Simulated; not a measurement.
Read the following structure.

```
CELL_PARAMETERS angstrom
3.01350 0.00000 0.00000
-1.50675 2.60976 0.00000
0.00000 0.00000 4.82922
ATOMIC_POSITIONS crystal
Al 0.66667 0.33333 0.49893
Al 0.33333 0.66667 0.99893
N 0.66667 0.33333 0.88107
N 0.33333 0.66667 0.38107
```

Question: Work out the structure from the coordinates.

Answer: Its composition is AlN. The structure has P6_3mc (No. 186) symmetry and a primitive hexagonal lattice. The structure is of the kind named wurtzite. Content of the cell: 2 Al, 2 N (Z = 2). The polyhedra are AlN4 tetrahedra; they share corners. Around each Al lie four N in a tetrahedral arrangement at 1.83 to 1.85 Å. The neighbours of N are four Al in a tetrahedral arrangement at 1.83 to 1.85 Å. The bonds build a three-dimensional framework.

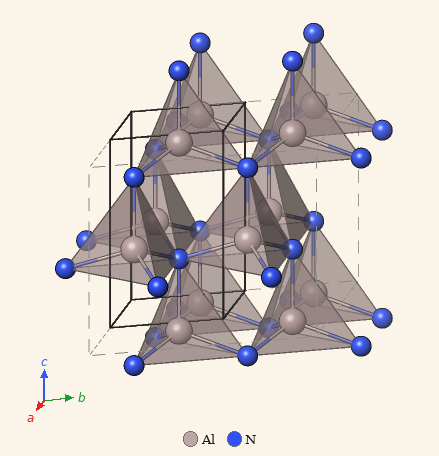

An orthographic polyhedral view of the structure, slightly off an axis. The picture spans 2×2×1 cells, one conventional unit cell being drawn with solid lines. Some atoms of the next cells are drawn as well. Colours: aluminium light grey, nitrogen blue.

The structure was taken from a structure listed in the Materials Project. Later steps of the study changed the cell or its atoms. The atoms were relaxed in a fixed cell with DFT r2SCAN, scalar-relativistic, plane waves, PAW.

At this level of theory the cell isn't at rest (compressed, at 23 GPa), so its distances can differ from those at equilibrium, the more so the softer the solid.

A run of the r2SCAN relaxation behind this (4 atoms in its input) took 11 s on one thread of Intel Xeon 6975P-C (Granite Rapids), with a peak memory of 0.49 GiB. The command was `dft run input.yaml --threads 1 --pin off --max-ram 2560MiB --backend cpu --events-out ev --progress --plain --runs-dir out`. The host was shared, and the program was a development build.
